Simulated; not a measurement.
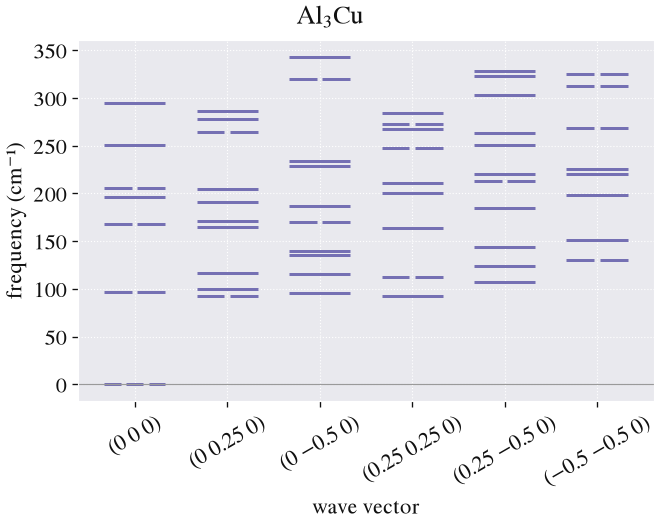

The figure shows the phonon frequencies at several wave vectors (in fractions of the reciprocal vectors of the given cell) for Al₃Cu, space group P4/mmm (No. 123). Imaginary frequencies are drawn as negative.

Starting cell:
```yaml
crystal:
  lattice:
    - [2.78597, 0.00000, 0.00000]
    - [0.00000, 2.78597, 0.00000]
    - [0.00000, 0.00000, 7.56978]
  atoms:
    - { symbol: Al, position: [0.00000, 0.00000, 0.50000] }
    - { symbol: Al, position: [0.50000, 0.50000, 0.22139] }
    - { symbol: Al, position: [0.50000, 0.50000, 0.77861] }
    - { symbol: Cu, position: [0.00000, 0.00000, 0.00000] }
```

Computed with an electronic-structure code: harmonic phonon frequencies at the irreducible points of a q mesh with atoms at rest in the given cell, q in fractions of the reciprocal cell vectors, no long-range term at q = 0, imaginary frequencies are negative, the first points where there are many; plane waves with PAW datasets. Level: PBEsol, no spin polarisation.

- wave cutoff: 420 eV
- k mesh: 16×16×6
- occupations: Fermi–Dirac
- smearing width: 0.15 eV
- pressure: 0 GPa
- phonon method: linear response
- q mesh: 4×4×1

Question: Are there unstable modes?

Answer: No frequency is imaginary, so the structure is stable to these displacements at the wave vectors computed.

Question: What is the highest frequency?

Answer: The highest mode among the wave vectors computed lies at 343.2 cm⁻¹, at (0 −0.5 0).

Caveats: metal sensitive to the k mesh.

The computed values:

| at | frequency (cm⁻¹) |
| --- | --- |
| (0 0 0) | 0.0 |
| (0 0 0) | 0.0 |
| (0 0 0) | 0.0 |
| (0 0 0) | 97.1 |
| (0 0 0) | 97.1 |
| (0 0 0) | 168.4 |
| (0 0 0) | 168.4 |
| (0 0 0) | 196.7 |
| (0 0 0) | 206.1 |
| (0 0 0) | 206.1 |
| (0 0 0) | 251.1 |
| (0 0 0) | 294.8 |
| (0 0.25 0) | 92.6 |
| (0 0.25 0) | 93.7 |
| (0 0.25 0) | 100.3 |
| (0 0.25 0) | 116.2 |
| (0 0.25 0) | 164.4 |
| (0 0.25 0) | 171.4 |
| (0 0.25 0) | 191.5 |
| (0 0.25 0) | 204.4 |
| (0 0.25 0) | 264.3 |
| (0 0.25 0) | 265.0 |
| (0 0.25 0) | 277.6 |
| (0 0.25 0) | 286.5 |
| (0 −0.5 0) | 96.2 |
| (0 −0.5 0) | 116.0 |
| (0 −0.5 0) | 135.0 |
| (0 −0.5 0) | 139.5 |
| (0 −0.5 0) | 170.1 |
| (0 −0.5 0) | 173.0 |
| (0 −0.5 0) | 187.3 |
| (0 −0.5 0) | 228.5 |
| (0 −0.5 0) | 234.5 |
| (0 −0.5 0) | 319.8 |
| (0 −0.5 0) | 320.2 |
| (0 −0.5 0) | 343.2 |
| (0.25 0.25 0) | 92.7 |
| (0.25 0.25 0) | 112.5 |
| (0.25 0.25 0) | 112.6 |
| (0.25 0.25 0) | 163.6 |
| (0.25 0.25 0) | 200.2 |
| (0.25 0.25 0) | 211.0 |
| (0.25 0.25 0) | 248.0 |
| (0.25 0.25 0) | 251.2 |
| (0.25 0.25 0) | 268.0 |
| (0.25 0.25 0) | 273.0 |
| (0.25 0.25 0) | 273.8 |
| (0.25 0.25 0) | 284.4 |
| (0.25 −0.5 0) | 107.3 |
| (0.25 −0.5 0) | 124.1 |
| (0.25 −0.5 0) | 143.5 |
| (0.25 −0.5 0) | 184.4 |
| (0.25 −0.5 0) | 213.3 |
| (0.25 −0.5 0) | 216.0 |
| (0.25 −0.5 0) | 220.4 |
| (0.25 −0.5 0) | 251.0 |
| (0.25 −0.5 0) | 262.9 |
| (0.25 −0.5 0) | 303.5 |
| (0.25 −0.5 0) | 323.0 |
| (0.25 −0.5 0) | 328.3 |
(the first 60 of 72 rows)

Timing: the PBEsol phonon run behind this took 18 min (wall time) on 2 threads of Arm Neoverse V1, with a peak memory of 3 GiB. Launch command: `dft run input.yaml --threads 2 --pin off --max-ram 6144MiB --backend cpu --events-out ev --progress --plain --runs-dir out`. The host was shared with other jobs. The program was a development build.
